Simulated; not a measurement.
# Two runs on Na3YCl6

System: Na3YCl6 (R-3, 10 atoms in the cell).
Method of run A: DFT, PBE, plane waves, PAW, no spin polarisation.

The structure derives from a Materials Project entry. Text and figures count atoms from 1; the logs count them from 0 in places.

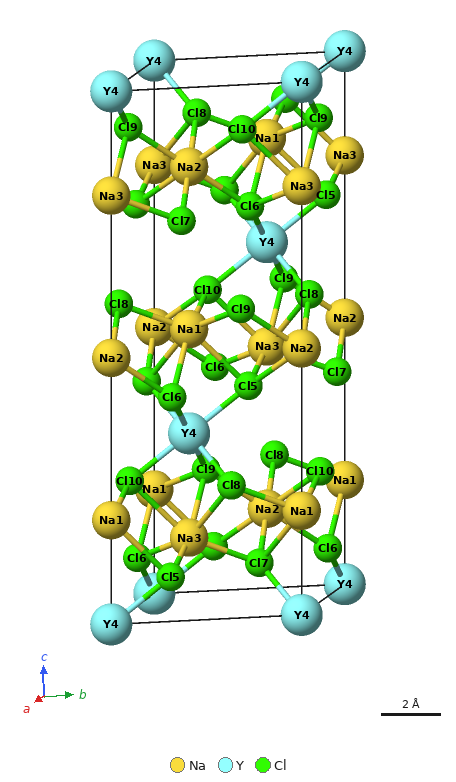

The input geometry (ball-and-stick view of the cell 3 times as large as that of the calculation, set on its symmetry axes, seen slightly off an axis; atoms are numbered from 1 in the order of the input).

Input file, run A:
```yaml
crystal:
  lattice:
    - [3.3898523588, 1.9571321719, 6.107274007]
    - [-3.3898523588, 1.9571321719, 6.107274007]
    - [0.0, -3.9142643437, 6.1072740071]
  atoms:
    - { symbol: Na, position: [0.8044754469, 0.8044754469, 0.8044754469] }
    - { symbol: Na, position: [0.5, 0.5, 0.5] }
    - { symbol: Na, position: [0.1955245531, 0.1955245531, 0.1955245531] }
    - { symbol: "Y", position: [0.0, 0.0, 0.0] }
    - { symbol: Cl, position: [0.2318861463, 0.6210226608, 0.8927265065] }
    - { symbol: Cl, position: [0.8927265065, 0.2318861463, 0.6210226608] }
    - { symbol: Cl, position: [0.6210226608, 0.8927265065, 0.2318861463] }
    - { symbol: Cl, position: [0.3789773392, 0.1072734935, 0.7681138537] }
    - { symbol: Cl, position: [0.1072734935, 0.7681138537, 0.3789773392] }
    - { symbol: Cl, position: [0.7681138537, 0.3789773392, 0.1072734935] }
basis:
  ecutwfc: 420
kpoints:
  mp_grid: { grid: [6, 6, 6] }
hamiltonian:
  xc: pbe
scf:
  occupations: { method: gaussian, width: 0.02 }
  convergence: { dr2_threshold: 1.0e-08 }
output:
  forces: true
  eigenvalues: true
  stress: true
relax:
  adjacent_minimum: "off"
  f_tol: 0.01
  max_steps: 30
  cell: { stress_tol: 0.1, fix: [volume] }
```

Command:
```bash
dft run input.yaml --threads 2 --pin off --max-ram 5120MiB --backend cpu --events-out ev --progress --plain --runs-dir out
```

Hardware: 2 threads of Arm Neoverse V2, 24 GiB of memory available, shared host.

Output, shortened to warnings, some set-up lines, iterations and results (run A):
```
Warning: relax.cell: scf.convergence.dr2_threshold = 1e-8 eV is looser than the 4e-9 eV advised for a relaxation that steers and ends on the stress (1e-10 eV for each atom of the cell: 10, times the square of relax.cell.stress_tol = 0.1 GPa over its default 0.05). What an SCF threshold leaves in a stress goes as its square root, and in the free energy as the threshold itself, and one threshold …
Basis set: ecut = 420 eV, 4737 PW (Γ), exchange–correlation on 100×100×100 points (8 copies of the dense FFT grid, shifted against one another)
Symmetry: 6 space group operations
k-points: 40 of 216
Initial density: superposition of atomic densities (neutral atoms: chi_scale 0, normalization atom), corrected by the library's trained network
[...]
SCF iter   1: F=—  HF=-14804.800696 eV  |F-HF|=—  |Δ(HF+E_count)|=         —  Δρ=4.72e-4  dr2=4.25e-4  ethr=1.77e-3  ⟨swp⟩=7.1  Hψ=8849  notcnv=0  defer=3
SCF iter   2: F=—  HF=-14804.800035 eV  |F-HF|=—  |Δ(HF+E_count)|=   6.61e-4  Δρ=2.57e-4  dr2=1.23e-4  ethr=5.32e-7  ⟨swp⟩=2.2  Hψ=4091  notcnv=0  defer=144
SCF iter   3: F=—  HF=-14804.800135 eV  |F-HF|=—  |Δ(HF+E_count)|=   9.95e-5  Δρ=6.11e-5  dr2=1.72e-5  ethr=1.53e-7  ⟨swp⟩=2.0  Hψ=2963  notcnv=0  defer=144
SCF iter   4: F=—  HF=-14804.800145 eV  |F-HF|=—  |Δ(HF+E_count)|=   1.00e-5  Δρ=2.09e-5  dr2=1.10e-6  ethr=2.15e-8  ⟨swp⟩=2.0  Hψ=2541  notcnv=0  defer=144
SCF iter   5: F=—  HF=-14804.800006 eV  |F-HF|=—  |Δ(HF+E_count)|=   1.39e-4  Δρ=5.79e-6  dr2=9.23e-8  ethr=1.38e-9  ⟨swp⟩=2.0  Hψ=2575  notcnv=0  defer=144
[... 36 lines ...]
SCF iter   2: F=—  HF=-14804.811551 eV  |F-HF|=—  |Δ(HF+E_count)|=   1.18e-3  Δρ=6.48e-5  dr2=2.16e-7  ethr=1.06e-9  ⟨swp⟩=2.0  Hψ=3482  notcnv=0
SCF iter   3: F=—  HF=-14804.812003 eV  |F-HF|=—  |Δ(HF+E_count)|=   4.52e-4  Δρ=1.93e-6  dr2=5.59e-9  ethr=1.25e-11  ⟨swp⟩=5.3  Hψ=9525  notcnv=0
SCF iter   4: F=-14804.812003 eV  HF=-14804.812003 eV  |F-HF|=3.29e-9  |Δ(HF+E_count)|=   1.96e-7  Δρ=4.13e-7  dr2=2.67e-10  ethr=6.98e-12  ⟨swp⟩=2.0  Hψ=7167  notcnv=0
SCF 6 converged in 4 iterations: F = -14804.812003 eV  dr2 = 2.67e-10
relax step   6: F+E_penalty+E_count = -14804.81200292 eV  Δ(F+E_penalty+E_count) = -1.544e-6 eV  max|allowed force component| = 3.253e-3 eV/Å  Δτ_max = 0.0000 Å  P = +3.368 …
basis re-selected at this cell: Δ(F+E_penalty+E_count) = -1.544e-6 eV, ΔP = +0.000 GPa vs the last step (what re-selecting the basis moved, of the pressure what is left beyond the Pulay correction that the steps carried, after the strain that the cell walked since its last selection, with what the …
SCF converged after 4 iterations
Free energy (F): -14804.812003 eV
Harris-Foulkes:  -14804.812003 eV  (|F-HF|=3.29e-9)
Internal energy: -14804.812003 eV  (E = F + TS)
E sigma→0 (E₀):  -14804.812003 eV
Fermi energy:    4.256440 eV
--- Per-component energies (eV) ---
  E_band       = -928.438038
  E_kinetic    = 1642.923507
  E_local      = -6460.704505  (includes V_loc(G=0)·N_el)
  E_nonlocal   = 566.251576
  E_hartree    = 2283.129686
  E_xc         = -939.013528
  E_vxc        = -1089.199075  (∫ρ·V_xc dr)
  E_paw        = -7570.967828  (= ΣΔE_a)
  E_vpaw       = -153.969564  (= ΣTr[D̂ρ^β])
  E_aug_tail   = 0.000422  (compensation charges beyond the density's cutoff)
  E_ewald      = -4326.431334
  E_smearing   = -0.000000  (= −TS)
  E_closure    = 0.000000  (closes the sum)
  Σ components = -14804.812003   (vs F -14804.812003, Δ=0.00e0)
--- Forces (eV/Å), atoms counted from 1 ---
  atom   1  Na     0.00000000     0.00000000     0.00325285
  atom   2  Na     0.00000000     0.00000000    -0.00000000
  atom   3  Na    -0.00000000    -0.00000000    -0.00325285
  atom   4  Y     -0.00000000     0.00000000     0.00000000
  atom   5  Cl     0.00007439     0.00136036     0.00016482
  atom   6  Cl    -0.00121530    -0.00061576     0.00016482
  atom   7  Cl     0.00114091    -0.00074460     0.00016482
  atom   8  Cl    -0.00114091     0.00074460    -0.00016482
  atom   9  Cl     0.00121530     0.00061576    -0.00016482
  atom  10  Cl    -0.00007439    -0.00136036    -0.00016482
  max |Σ_I F_I| component: 4.62e-18 eV/Å
--- Stress (GPa, compression-positive) ---
        3.361712       0.000000      -0.000000
       -0.000000       3.361712       0.000000
       -0.000000       0.000000       3.379790
  P = ⅓ Tr σ = 3.3677 GPa (33.677 kbar)
--- Relaxed structure (5 steps of the walk, 5 accepted, 1 SCFs on fresh bases) ---
  F+E_penalty+E_count = -14804.81200292 eV   max|allowed force component| = 3.253e-3 eV/Å   (the final SCF, on the basis selected at the relaxed cell)
  cell:  # Å, volume = 243.1082 Å³
[...]
```

The input of run B differs as follows (lines with − go, lines with + come):
```diff
-  convergence: { dr2_threshold: 1.0e-08 }
```

What does this change do to the results?

Both reach the same energy, so the change doesn't alter the result. The SCF takes 31 iterations over all geometry steps against 34.

Output, shortened to warnings, some set-up lines, iterations and results (run B):
```
Basis set: ecut = 420 eV, 4737 PW (Γ), exchange–correlation on 100×100×100 points (8 copies of the dense FFT grid, shifted against one another)
Symmetry: 6 space group operations
k-points: 40 of 216
Initial density: superposition of atomic densities (neutral atoms: chi_scale 0, normalization atom), corrected by the library's trained network
[...]
SCF iter   1: F=—  HF=-14804.800696 eV  |F-HF|=—  |Δ(HF+E_count)|=         —  Δρ=4.72e-4  dr2=4.25e-4  ethr=1.77e-3  ⟨swp⟩=7.1  Hψ=8849  notcnv=0  defer=3
SCF iter   2: F=—  HF=-14804.800035 eV  |F-HF|=—  |Δ(HF+E_count)|=   6.61e-4  Δρ=2.57e-4  dr2=1.23e-4  ethr=5.32e-7  ⟨swp⟩=2.2  Hψ=4091  notcnv=0  defer=144
SCF iter   3: F=—  HF=-14804.800135 eV  |F-HF|=—  |Δ(HF+E_count)|=   9.95e-5  Δρ=6.11e-5  dr2=1.72e-5  ethr=1.53e-7  ⟨swp⟩=2.0  Hψ=2963  notcnv=0  defer=144
SCF iter   4: F=—  HF=-14804.800005 eV  |F-HF|=—  |Δ(HF+E_count)|=   1.30e-4  Δρ=2.09e-5  dr2=1.10e-6  ethr=2.15e-8  ⟨swp⟩=2.0  Hψ=2541  notcnv=0  defer=144
SCF iter   5: F=-14804.800006 eV  HF=-14804.800006 eV  |F-HF|=9.68e-8  |Δ(HF+E_count)|=   1.32e-6  Δρ=5.80e-6  dr2=9.30e-8  ethr=1.38e-9  ⟨swp⟩=2.0  Hψ=2581  notcnv=0  …
[... 33 lines ...]
SCF iter   2: F=—  HF=-14804.811581 eV  |F-HF|=—  |Δ(HF+E_count)|=   1.06e-3  Δρ=6.25e-5  dr2=2.01e-7  ethr=9.85e-10  ⟨swp⟩=2.0  Hψ=3485  notcnv=0
SCF iter   3: F=—  HF=-14804.811992 eV  |F-HF|=—  |Δ(HF+E_count)|=   4.10e-4  Δρ=1.88e-6  dr2=5.40e-9  ethr=2.51e-10  ⟨swp⟩=2.0  Hψ=3498  notcnv=0
SCF iter   4: F=-14804.811992 eV  HF=-14804.811992 eV  |F-HF|=3.06e-9  |Δ(HF+E_count)|=   1.85e-7  Δρ=4.13e-7  dr2=2.69e-10  ethr=1.00e-12  ⟨swp⟩=4.3  Hψ=9445  notcnv=0
SCF 6 converged in 4 iterations: F = -14804.811992 eV  dr2 = 2.69e-10
relax step   6: F+E_penalty+E_count = -14804.81199182 eV  Δ(F+E_penalty+E_count) = -1.348e-6 eV  max|allowed force component| = 3.039e-3 eV/Å  Δτ_max = 0.0000 Å  P = +3.369 …
basis re-selected at this cell: Δ(F+E_penalty+E_count) = -1.348e-6 eV, ΔP = +0.000 GPa vs the last step (what re-selecting the basis moved, of the pressure what is left beyond the Pulay correction that the steps carried, after the strain that the cell walked since its last selection, with what the …
SCF converged after 4 iterations
Free energy (F): -14804.811992 eV
Harris-Foulkes:  -14804.811992 eV  (|F-HF|=3.06e-9)
Internal energy: -14804.811992 eV  (E = F + TS)
E sigma→0 (E₀):  -14804.811992 eV
Fermi energy:    4.256998 eV
--- Per-component energies (eV) ---
  E_band       = -928.432176
  E_kinetic    = 1642.927889
  E_local      = -6460.726479  (includes V_loc(G=0)·N_el)
  E_nonlocal   = 566.252038
  E_hartree    = 2283.142378
  E_xc         = -939.015119
  E_vxc        = -1089.201236  (∫ρ·V_xc dr)
  E_paw        = -7570.968045  (= ΣΔE_a)
  E_vpaw       = -153.969751  (= ΣTr[D̂ρ^β])
  E_aug_tail   = 0.000421  (compensation charges beyond the density's cutoff)
  E_ewald      = -4326.425074
  E_smearing   = -0.000000  (= −TS)
  E_closure    = 0.000000  (closes the sum)
  Σ components = -14804.811992   (vs F -14804.811992, Δ=0.00e0)
--- Forces (eV/Å), atoms counted from 1 ---
  atom   1  Na     0.00000000     0.00000000     0.00303915
  atom   2  Na     0.00000000     0.00000000     0.00000000
  atom   3  Na    -0.00000000    -0.00000000    -0.00303915
  atom   4  Y      0.00000000    -0.00000000    -0.00000000
  atom   5  Cl     0.00009396     0.00143012     0.00045751
  atom   6  Cl    -0.00128550    -0.00063369     0.00045751
  atom   7  Cl     0.00119154    -0.00079643     0.00045751
  atom   8  Cl    -0.00119154     0.00079643    -0.00045751
  atom   9  Cl     0.00128550     0.00063369    -0.00045751
  atom  10  Cl    -0.00009396    -0.00143012    -0.00045751
  max |Σ_I F_I| component: 2.39e-18 eV/Å
--- Stress (GPa, compression-positive) ---
        3.361588       0.000000      -0.000000
       -0.000000       3.361588       0.000000
       -0.000000       0.000000       3.385292
  P = ⅓ Tr σ = 3.3695 GPa (33.695 kbar)
--- Relaxed structure (5 steps of the walk, 5 accepted, 1 SCFs on fresh bases) ---
  F+E_penalty+E_count = -14804.81199182 eV   max|allowed force component| = 3.039e-3 eV/Å   (the final SCF, on the basis selected at the relaxed cell)
  cell:  # Å, volume = 243.1082 Å³
[...]
```

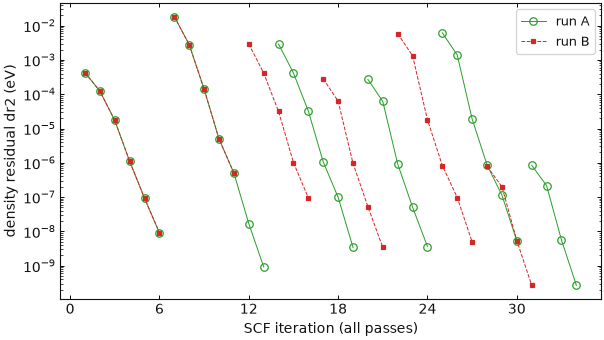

Convergence of the two runs: density residual dr2 against the SCF iteration. A break in a curve parts two SCF passes. Run A takes 34 iterations in all, and run B takes 31.

The two runs side by side:

| quantity | run A | run B |
| --- | --- | --- |
| outcome | converged | converged |
| free energy per atom (eV) | −1480.4812 | −1480.4812 |
| gap on the mesh (eV) | 5.37 | 5.37 |
| pressure (GPa) | 3.37 | 3.37 |
| largest force (eV/Å) | 0.003 | 0.003 |
| SCF iterations | 34 | 31 |
| irreducible k-points | 40 | 40 |
| wall time (shared host) | 67 s | 65 s |

For run A: Warnings: the SCF threshold is looser than advised for the printed stress.
